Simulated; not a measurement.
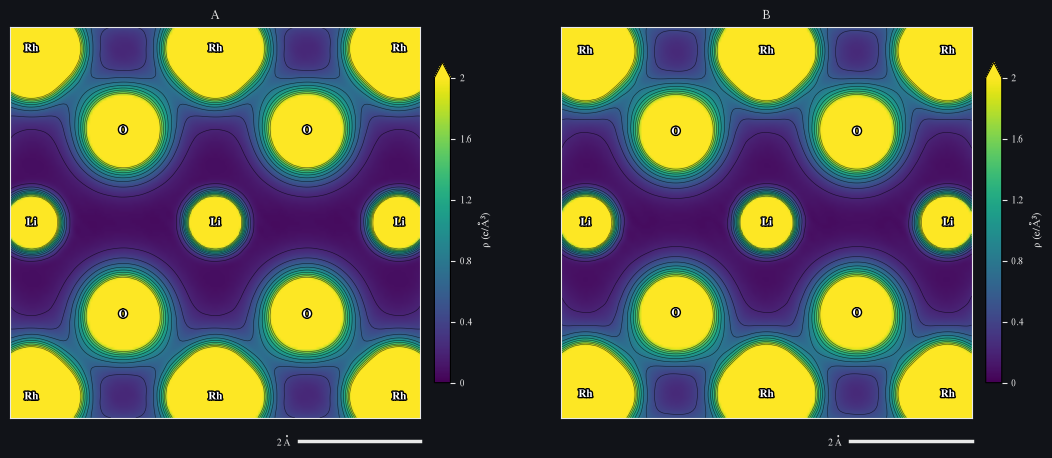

LiRhO$_{2}$. The valence charge density (pseudo) of two cells that differ in size, on the (011) plane of each (indices in the axes of the calculation cell), at one length scale and on one colour scale; one has 8.7 and the other 9.0 Å³ an atom.

All numbers below come from an electronic-structure code, DFT PBE, scalar-relativistic, plane waves, PAW.

Core electrons are frozen (PAW), and the valence fields are smoothed inside the atomic spheres.

Question: Which panel shows the smaller cell, and what does the compression change?

Answer: Panel B is the smaller cell, by 4 % in volume. From the larger cell to the smaller, the shortest Li–O contact goes from 2.15 to 2.11 Å, and the density at its midpoint from 0.22 to 0.24 e/Å³; Rh–O goes from 2.03 to 2.00 Å, and the density at its midpoint from 0.72 to 0.78 e/Å³; the pressure goes from 14 to 26 GPa; the Kohn–Sham gap goes from 1.5 eV to 1.7 eV.

Run times: of two timed runs behind this (PBE single point; inputs of 4 atoms), the shorter took 5.8 s of wall time and the longer 6.1 s, on one thread of Intel Xeon 6975P-C (Granite Rapids). The hosts were shared, and the program was a development build.
